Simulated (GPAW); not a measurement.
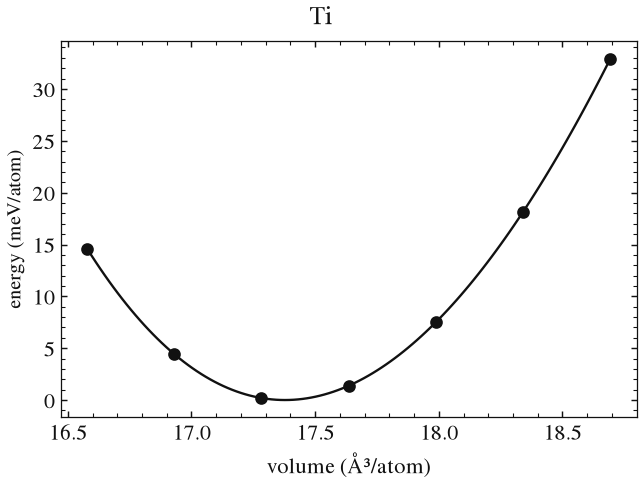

The plot gives the computed energy against volume for Ti, space group P6_3/mmc (No. 194).

Structure:
```xyz
2
Lattice="2.9500 0.0000 0.0000 -1.4750 2.5548 0.0000 0.0000 0.0000 4.6800" Properties=species:S:1:pos:R:3 pbc="T T T"
Ti    1.4750    0.8516    3.5100
Ti    0.0000    1.7032    1.1700
```

Calculation (GPAW 26.7.0): PAW DFT in plane waves, on a grid or in atomic orbitals, no spin polarisation; energies at scaled volumes of the given cell, shape and fractions fixed, counted from the fit's minimum, third-order Birch-Murnaghan fit. Level: r2SCAN.

- k mesh: 8×8×5
- occupations: Fermi–Dirac
- smearing width: 0.05 eV
- potentials: GPAW PAW data sets (gpaw data 1.2.1)
- wave cutoff: 600 eV
- program settings: basis pw

From this curve and the settings, what does the calculation give for the pressure at the same points?

The pressure falls from 5.23 GPa at volume 16.58 Å³/atom to −8.31 GPa at 18.69 Å³/atom, and changes sign near 17.26 Å³/atom.

| volume (Å³/atom) | pressure (GPa) |
| --- | --- |
| 16.58 | 5.23 |
| 16.93 | 2.43 |
| 17.28 | −0.13 |
| 17.64 | −2.46 |
| 17.99 | −4.60 |
| 18.34 | −6.54 |
| 18.69 | −8.31 |

Caveats: the fit and the printed pressures don't fully agree; the atomic fractions, and in a volume scan the shape, are frozen while scaling, which makes layered, chain and framework solids too stiff.

The r2SCAN equation of state behind this (2 atoms in its input) took 2.3 min (wall time) on 4 MPI ranks of Arm Neoverse V1. The host was shared, so the time is rough.
